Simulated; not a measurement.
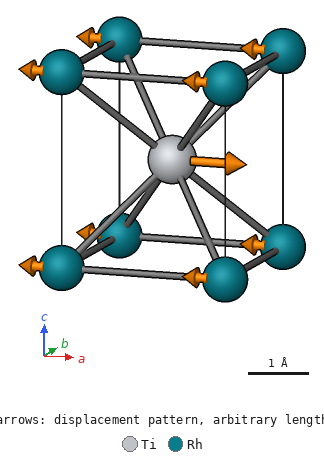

One vibrational mode of crystalline TiRh at the zone centre. The orange arrows are the displacements of the atoms (eigenvector over the root of the mass), of arbitrary overall length and sign. Style: ball-and-stick. Shown: the cell of the calculation, slightly off an axis.

Theory: DFT LDA, scalar-relativistic, plane waves, PAW. Set-up: plane-wave cutoff 420 eV; k-point mesh 14 × 14 × 12; occupations fermi dirac; smearing width 0.15 eV; no spin polarisation.

The frequencies depend somewhat on the k-mesh and the smearing.

Give the symmetry, activity and frequency of this mode.

This is the E_u mode (doubly degenerate; one member of the set is drawn) at 188 cm⁻¹, the lowest optical level, infrared-active by symmetry. The Ti sublattice moves against the Rh sublattice, along a; the kinetic energy is shared as Ti 68 %, Rh 32 %. In this calculation the crystal has no gap, so free carriers would screen its infrared response.

Run time: a run of the LDA phonon calculation behind this took 99 s of wall time on one thread of Arm Neoverse V1, with a peak memory of 1 GiB. The host was shared, so the time is rough. The program was a development build.
